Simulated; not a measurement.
# TaS2: 5 runs along one coordinate

System: TaS2 (P-3m1, 3 atoms in the cell).
Method: Kohn-Sham DFT of a periodic cell, BLYP, built-in PAW, no spin polarisation.

The 5 runs differ only in the geometry, by an even scaling of the cell at fixed fractional positions. The structure derives from an entry of the Crystallography Open Database.

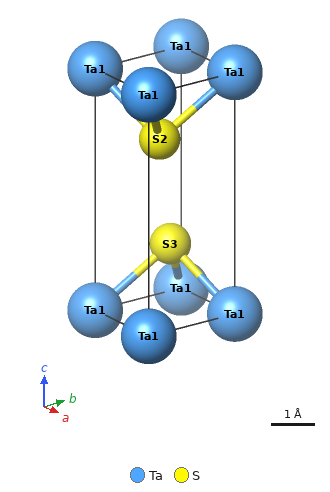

Figure 1. The structure of run 3 (ball-and-stick view of the cell of the calculation, seen slightly off an axis; atoms are numbered from 1 in the order of the input).

### Input of run 3
```yaml
crystal:
  lattice:
    - [3.35, 0.0, 0.0]
    - [-1.675, 2.9011851027, 0.0]
    - [0.0, 0.0, 5.86]
  atoms:
    - { symbol: Ta, position: [0.0, 0.0, 0.0] }
    - { symbol: S, position: [0.6666666667, 0.3333333333, 0.75] }
    - { symbol: S, position: [0.3333333333, 0.6666666667, 0.25] }
hamiltonian:
  xc: blyp
  pseudopotentials: { kind: paw }
kpoints:
  mp_grid: { grid: [9, 9, 5] }
scf:
  occupations: { method: fermi_dirac, width: 0.05 }
output:
  forces: true
  stress: true
  eigenvalues: true
  write_density: true
  write_potential: true
  elf: true
  volumetric_format: npy
```

Command:
```bash
dft run input.yaml --threads 2 --pin off --max-ram 5120MiB --backend cpu --events-out ev --progress --plain --runs-dir out
```

Lattice vectors (Å) and fractional positions of run 3:
```
   3.350000    0.000000    0.000000
  -1.675000    2.901185    0.000000
   0.000000    0.000000    5.860000
Ta  0.000000  0.000000  0.000000
S   0.666667  0.333333  0.750000
S   0.333333  0.666667  0.250000
```

Run 4 differs from it as follows:
```diff
-    - [3.35, 0.0, 0.0]
-    - [-1.675, 2.9011851027, 0.0]
-    - [0.0, 0.0, 5.86]
+    - [3.3940840028, 0.0, 0.0]
+    - [-1.6970420014, 2.939362969, 0.0]
+    - [0.0, 0.0, 5.9371141064]
```

### Results, with one run withheld

```tsv
run	volume per atom (Å³)	free energy per atom, from the lowest run given (meV)	pressure (GPa)
1	17.845	224.38	27.16
2	18.225	165.24	22.82
3	18.984	75.51	15.29
4	19.744	?	?
5	20.123	0.00	6.38
```

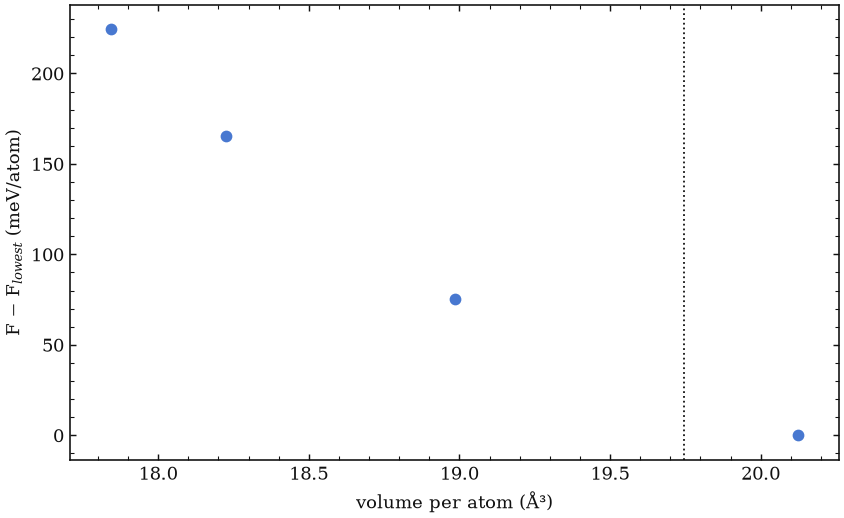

Figure 2. Free energy per atom of the runs given; the dotted line marks run 4.

Estimate the energy of run 4 from the others.

A quadratic polynomial in V^(−2/3) (the Birch–Murnaghan form), fitted to the 4 runs given, misses them by at most 0.01 meV per atom. With x = V^(−2/3) − 0.14163 Å⁻², it reads F = 98.182 + 21529 x + 9.8059e+05 x² (meV per atom). At run 4 it gives 18.18 meV per atom, and the run itself gives 18.26. The slope of the fit gives a pressure −dF/dV of 9.06 GPa there, and the run prints 9.07 GPa. The fit has no minimum inside this range.

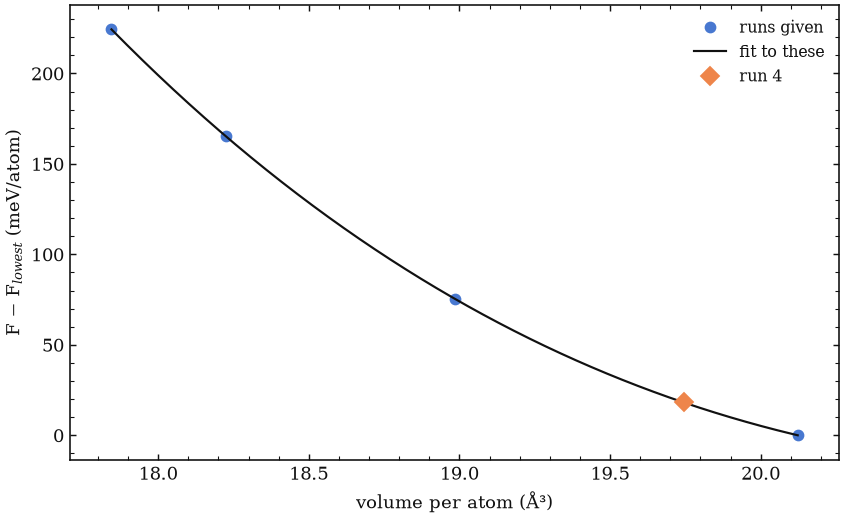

Figure 3. The fit and the withheld run.

### Output, shortened to warnings, some set-up lines, iterations and results (run 4)
```
Basis set: ecut = 420 eV, 1159 PW (Γ), exchange–correlation on 48×48×80 points (8 copies of the dense FFT grid, shifted against one another)
Symmetry: 12 space group operations
k-points: 50 of 405
Initial density: superposition of atomic densities (neutral atoms: chi_scale 0, normalization atom), corrected by the library's trained network
[...]
SCF iter   1: F=—  HF=-11772.389815 eV  |F-HF|=—  |Δ(HF+E_count)|=         —  Δρ=9.34e-3  dr2=8.94e-2  ethr=1.77e-3  ⟨swp⟩=6.0  Hψ=4884  notcnv=0
SCF iter   2: F=—  HF=-11772.369437 eV  |F-HF|=—  |Δ(HF+E_count)|=   2.04e-2  Δρ=4.69e-3  dr2=1.74e-2  ethr=3.58e-4  ⟨swp⟩=2.0  Hψ=1872  notcnv=0
SCF iter   3: F=—  HF=-11772.366158 eV  |F-HF|=—  |Δ(HF+E_count)|=   3.28e-3  Δρ=5.67e-4  dr2=1.88e-4  ethr=6.96e-5  ⟨swp⟩=2.0  Hψ=1266  notcnv=0
SCF iter   4: F=—  HF=-11772.366273 eV  |F-HF|=—  |Δ(HF+E_count)|=   1.15e-4  Δρ=1.87e-4  dr2=3.51e-5  ethr=7.52e-7  ⟨swp⟩=2.0  Hψ=1283  notcnv=0
SCF iter   5: F=—  HF=-11772.366235 eV  |F-HF|=—  |Δ(HF+E_count)|=   3.81e-5  Δρ=5.56e-5  dr2=1.74e-6  ethr=1.40e-7  ⟨swp⟩=2.0  Hψ=1214  notcnv=0
SCF iter   6: F=—  HF=-11772.366236 eV  |F-HF|=—  |Δ(HF+E_count)|=   1.05e-6  Δρ=1.45e-5  dr2=1.69e-7  ethr=6.94e-9  ⟨swp⟩=2.0  Hψ=1249  notcnv=0
SCF iter   7: F=-11772.366236 eV  HF=-11772.366236 eV  |F-HF|=8.78e-9  |Δ(HF+E_count)|=   4.19e-8  Δρ=3.19e-6  dr2=1.16e-8  ethr=4.00e-10  ⟨swp⟩=8.9  Hψ=5257  notcnv=0
SCF 1 converged in 7 iterations: F = -11772.366236 eV  dr2 = 1.16e-8
SCF converged after 7 iterations
Free energy (F): -11772.366236 eV
Harris-Foulkes:  -11772.366236 eV  (|F-HF|=8.78e-9)
Internal energy: -11772.350006 eV  (E = F + TS)
E sigma→0 (E₀):  -11772.358121 eV
Entropy (-TS):   -0.016230 eV (-5.410 meV/atom)
Fermi energy:    10.514655 eV
--- Per-component energies (eV) ---
  E_band       = -189.309474
  E_kinetic    = 584.007781
  E_local      = -1445.402955  (includes V_loc(G=0)·N_el)
  E_nonlocal   = 72.492778
  E_hartree    = 547.739923
  E_xc         = -408.871265
  E_vxc        = -372.476015  (∫ρ·V_xc dr)
  E_paw        = -9635.940153  (= ΣΔE_a)
  E_vpaw       = -123.407476  (= ΣTr[D̂ρ^β])
  E_aug_tail   = 0.000161  (compensation charges beyond the density's cutoff)
  E_ewald      = -1486.646524
  E_core_change = 0.270249  (= ΣΔE_core)
  E_smearing   = -0.016230  (= −TS)
  E_closure    = -0.000000  (closes the sum)
  Σ components = -11772.366236   (vs F -11772.366236, Δ=0.00e0)
--- Forces (eV/Å), atoms counted from 1 ---
  atom   1  Ta     0.00000000     0.00000000     0.00000000
  atom   2  S     -0.00000000     0.00000000    -0.81607245
  atom   3  S      0.00000000     0.00000000     0.81607245
  max |Σ_I F_I| component: 2.22e-16 eV/Å
--- Stress (GPa, compression-positive) ---
        8.492775      -0.000000       0.000000
       -0.000000       8.492775       0.000000
        0.000000       0.000000      10.225521
  P = ⅓ Tr σ = 9.0704 GPa (90.704 kbar)
```

Notes: Points of doubt noted for this run: forces on files of another functional. Spin–orbit coupling is left out, which matters for Ta. The cell holds an odd number of electrons but the run has no spin polarisation.

Time and hardware: 5 timed runs behind this (BLYP single point; inputs of 3 atoms) took 1.9 to 2 s of wall time each (median 1.9 s), on 2 threads of Arm Neoverse V1. The hosts were shared, so the times are rough. The program was a development build.
